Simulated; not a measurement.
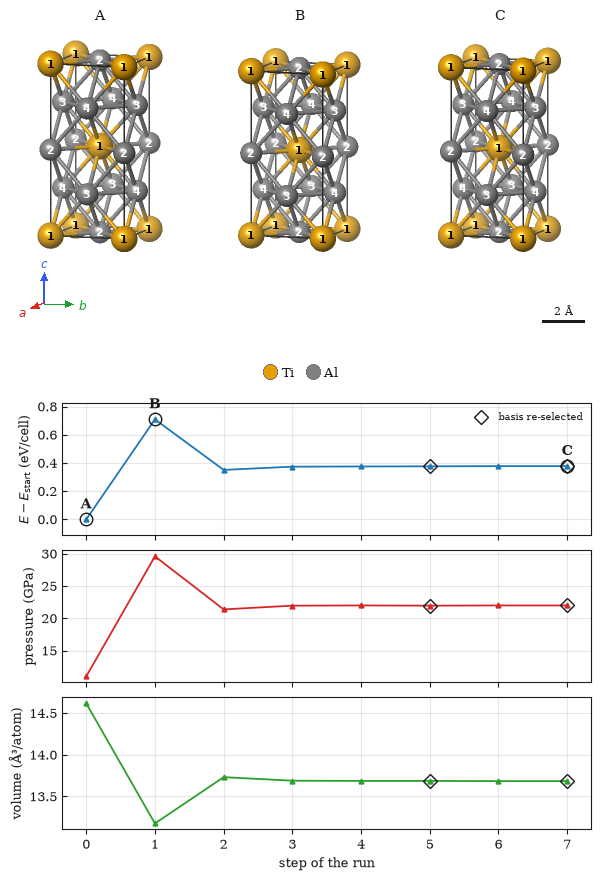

Frames of a relaxation of crystalline TiAl3 (set up in I4/mmm), marked on the history of the run. A ball-and-stick model of the conventional cell (2 times the calculation's cell), seen slightly off an axis. Lengths and directions refer to the drawn axes.

Case: relaxed at 22 GPa.

The calculation used an electronic-structure code, DFT PBE, scalar-relativistic, plane waves, PAW. Settings: plane-wave cutoff 420 eV; k-point mesh 16 × 16 × 16; occupations fermi dirac; smearing width 0.15 eV; target pressure 22 GPa; no spin polarisation; cell and atoms relaxed; force threshold 0.001 eV/Å; at most 60 steps.

Question: Describe the path.

Answer: After 5 accepted moves (7 points after the start) the energy has risen by 0.378 eV per cell of the calculation. With the target pressure of 22 GPa, the enthalpy E + pV changes by −0.135 eV per cell of the calculation. All forces vanish by symmetry, so only the cell relaxes. Pressure: 11.00 GPa at the start and 22.00 GPa at the end. The SCF was repeated twice at an unchanged geometry on a basis and grid sized afresh for the cell, which shifted the energy by 1.0 meV per cell of the calculation at most. The atoms keep their places relative to the cell (all moves are under 0.005 Å). The volume changes by −6.4 %, with a = b 3.744 → 3.663 Å (−2.1 %), c 8.345 → 8.158 Å (−2.2 %). Some distances before and after: Ti1–Al3 2.803 → 2.741 Å, Al2–Al3 2.803 → 2.741 Å, Ti1–Al2 2.647 → 2.590 Å, Al3–Al4 2.647 → 2.590 Å. The space group stays I4/mmm (No. 139). Energy changes below include the shifts from bases selected anew. From step 0 to 1: volume −9.9 %, energy +0.710 eV per cell of the calculation. From step 1 to 7: volume +3.9 %, energy −0.332 eV per cell of the calculation.

```json
{"step": "0", "E − E(0), meV/atom": "0.00", "pressure, GPa": "11.00", "volume, Å³/atom": "14.618", "note": ""}
{"step": "1", "E − E(0), meV/atom": "177.39", "pressure, GPa": "29.60", "volume, Å³/atom": "13.176", "note": ""}
{"step": "2", "E − E(0), meV/atom": "87.80", "pressure, GPa": "21.39", "volume, Å³/atom": "13.732", "note": ""}
{"step": "3", "E − E(0), meV/atom": "93.53", "pressure, GPa": "21.96", "volume, Å³/atom": "13.690", "note": ""}
{"step": "4", "E − E(0), meV/atom": "93.88", "pressure, GPa": "22.00", "volume, Å³/atom": "13.687", "note": ""}
{"step": "5", "E − E(0), meV/atom": "94.14", "pressure, GPa": "21.97", "volume, Å³/atom": "13.687", "note": "same geometry, new basis"}
{"step": "6", "E − E(0), meV/atom": "94.47", "pressure, GPa": "22.00", "volume, Å³/atom": "13.685", "note": ""}
{"step": "7", "E − E(0), meV/atom": "94.47", "pressure, GPa": "22.00", "volume, Å³/atom": "13.685", "note": "same geometry, new basis"}
```

Run time: the PBE cell relaxation behind this (4 atoms in its input) took 96 s on one thread of Intel Xeon Platinum 8488C (Sapphire Rapids), with a peak memory of 0.66 GiB. The command was `dft run input.yaml --threads 1 --pin off --max-ram 3072MiB --backend cpu --events-out ev --progress --plain --runs-dir out`. The host was shared with other jobs. The program was a development build.
